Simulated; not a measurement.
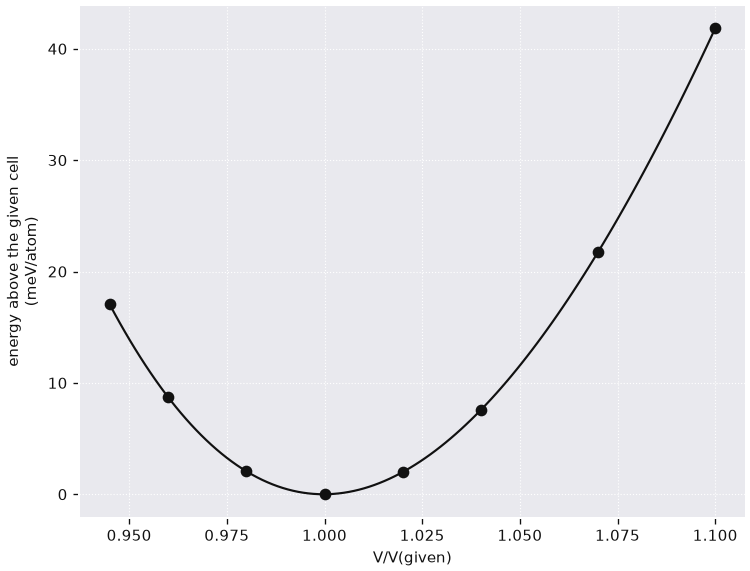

The picture above shows the energy above the given cell against V/V(given) for SrSi₃Au, space group I4mm (No. 107).

The given structure:
```yaml
crystal:
  lattice:
    - [-2.21676, 2.21676, 5.01448]
    - [2.21676, -2.21676, 5.01448]
    - [2.21676, 2.21676, -5.01448]
  atoms:
    - { symbol: Au, position: [0.63193, 0.63193, 0.00000] }
    - { symbol: Si, position: [0.37958, 0.37958, 0.00000] }
    - { symbol: Si, position: [0.25611, 0.75611, 0.50000] }
    - { symbol: Si, position: [0.75611, 0.25611, 0.50000] }
    - { symbol: Sr, position: [0.99877, 0.99877, 0.00000] }
```

Computed with an electronic-structure code: plane-wave density functional theory, PAW datasets, Gaussian smearing 0.05 eV: equation of state, the given cell scaled in volume with shape and atoms relaxed at each volume (as far as symmetry leaves them free); third-order Birch-Murnaghan fit. Level: PBE, no spin polarisation.

```tsv
setting	value
PAW set	soft_2
wave cutoff	420 eV
k mesh	10×10×10
```

V(given) is 19.71 Å³/atom.

From this curve and the settings, what does the calculation give for the pressure at the same points?

The pressure falls from 5.3 GPa at V/V(given) 0.945 to −6.1 GPa at 1.100, and changes sign near 1.000.

| V/V(given) | pressure (GPa) |
| --- | --- |
| 0.945 | 5.3 |
| 0.960 | 3.7 |
| 0.980 | 1.7 |
| 1.000 | 0.0 |
| 1.020 | −1.6 |
| 1.040 | −2.9 |
| 1.070 | −4.7 |
| 1.100 | −6.1 |

Wall-clock times with 5 atoms in the input, where recorded: PBE fixed-volume relaxation (7 runs), 24 to 29 s each; PBE single point, 48 s. They ran on 4 threads of Arm Neoverse V2. Launch command: `dft run input.yaml --threads 4 --pin off --max-ram 7168MiB --backend cpu --events-out ev --progress --plain --runs-dir out`. Each time covers all that its run computed. The hosts were shared with other jobs. The program was a development build.
